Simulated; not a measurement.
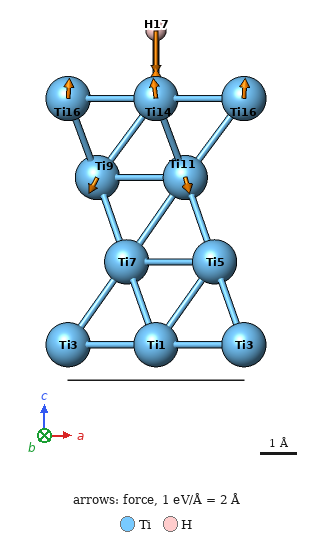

Starting geometry of a slab of composition Ti$_{16}$H (cut from the Fm-3m phase) with the computed forces as orange arrows. The picture is a ball-and-stick view of the cell of the calculation, outlined in the plane, without the vacuum (origin shifted), seen along the b axis.

Case: H put at a top Ti site. The slab is the (1 1 1) face of Ti with H on it. 8 atoms are held fixed.

Computed with DFT PBE+D3(BJ), scalar-relativistic, plane waves, PAW. Settings: plane-wave cutoff 420 eV; k-point mesh 6 × 6 × 1; occupations gaussian; smearing width 0.1 eV; no spin polarisation; dipole correction; atoms relaxed in a fixed cell; force threshold 0.03 eV/Å; at most 70 steps.

### Is this structure relaxed? If not, where do the atoms go?

It isn't relaxed: the largest force vector, on the H atom, is 0.62 eV/Å. The final displacements follow the starting forces only in part (cosine between the two patterns 0.48). Over 6 accepted moves (8 points after the start) the energy falls by 0.140 eV per cell of the calculation. Largest force component left free by the constraints: 0.62 eV/Å at the start, 0.013 eV/Å at the end. The line search rejected the trial step at point 4 of the run, counted from 0. 1 step only repeated the SCF at the same geometry. The atom that moves furthest is the H atom (0.22 Å along the normal (−c)). Largest moves by element: H 0.22 Å, Ti 0.22 Å. The cell doesn't change. Some distances before and after: Ti–Ti 2.889 → 3.070 Å, Ti–Ti 2.855 → 3.019 Å, Ti–Ti 2.855 → 2.691 Å, Ti–Ti 2.766 → 2.862 Å. Cost: 2.6 min on 2 threads of Intel(R) Xeon(R) 6975P-C (Granite Rapids) (shared host), peak memory 1.5 GiB.

Limits of the set-up: the periodic images lie only 5.7 Å apart, so the values are limited by the cell's size.
